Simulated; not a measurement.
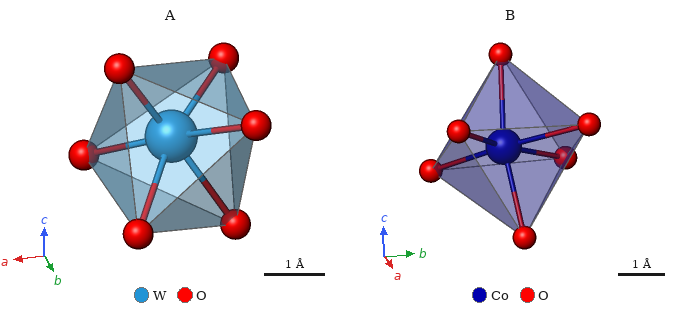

Coordination polyhedra in CoWO₄ (P2/c). The shape measure S (0 to 100) is the computed least-squares distance from an ideal polyhedron; S = 0 means ideal. Geometry: the structure of a calculation's input, shown in its standard cell.

Name each polyhedron.

A. WO6: a slightly distorted octahedron (coordination number 6, S = 0.80; next best trigonal prism, S = 15.3); mean bond 1.96 Å.
B. CoO6: a slightly distorted octahedron (coordination number 6, S = 0.32; next best trigonal prism, S = 16.1); mean bond 2.09 Å.

Run time: the PBE cell relaxation behind this was stopped at its time limit after 19 min of wall time on 2 threads of Arm Neoverse V2. Shared host; development build.
